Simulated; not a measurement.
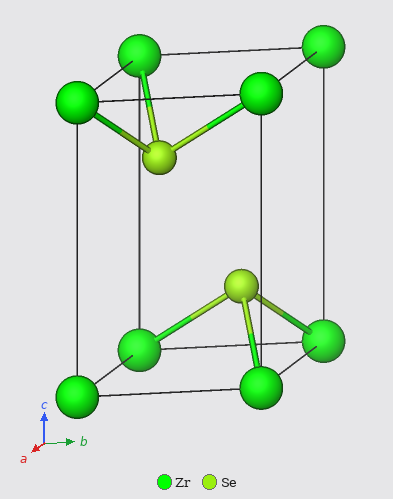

Shown here is a ball-and-stick view of the crystal, taken slightly off an axis. The wireframe shows the conventional unit cell. Cell: a = 3.77 Å, b = 3.77 Å, c = 6.14 Å, α = 90.00°, β = 90.00°, γ = 120.00°.

Shown is a structure as deposited in the Crystallography Open Database, scaled to 97.6 % of the listed volume, as it stood before any relaxation. An electronic-structure calculation with the program was run on it.

Question: Characterise what is shown.

Answer: Its composition is ZrSe2. The structure has P-3m1 (No. 164) symmetry and a primitive hexagonal lattice. Prototype: cadmium iodide (CdI₂, 1T) type. Content of the cell: 1 Zr, 2 Se (Z = 1). The neighbours of Zr are six Se in an octahedral arrangement at about 2.7 Å. Each Se atom is coordinated by three Zr in a trigonal pyramidal arrangement at about 2.7 Å. Some metal-metal contacts may not be counted. The contacts within bonding distance build ZrSe2 layers parallel to (001).

Run with DFT, PAW plane waves, PBE and these settings: a cutoff energy of 420 eV, an 8×8×4 sampling of the Brillouin zone, cold smearing of 0.016 eV, no spin polarisation.

Question: How large a gap does the method give, if there is one?

Answer: A semiconductor at this level, with a gap of 0.34 eV on the k-mesh.

Question: What charge does Bader's analysis assign to each element?

Answer: Zr +1.90 e; Se -0.95 e.

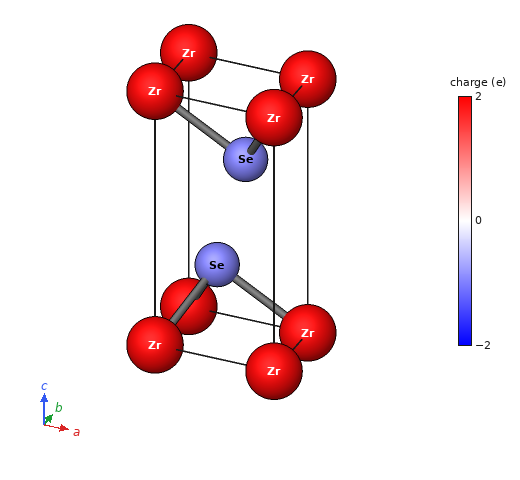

The atoms coloured by those charges. The run's cell of 3 atoms is drawn.

Question: Is this an equilibrium geometry for the method given?

Answer: No. The largest force is 0.55 eV/Å, on Se. The pressure is 4.0 GPa, so the cell would expand.

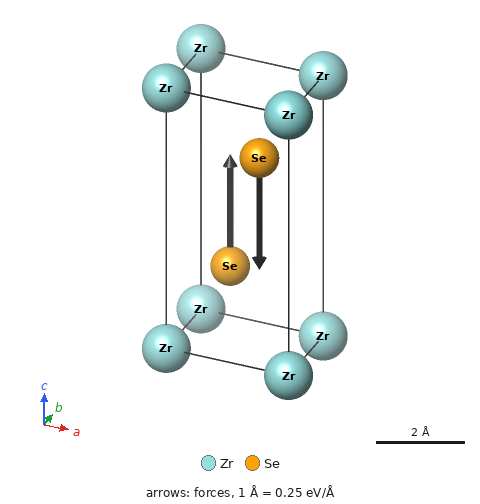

The forces as arrows. The run's cell of 3 atoms is drawn.

Run time: the run behind this (3 atoms in its input) took 30 s of wall time on one thread (processor not recorded). The program was a development build.
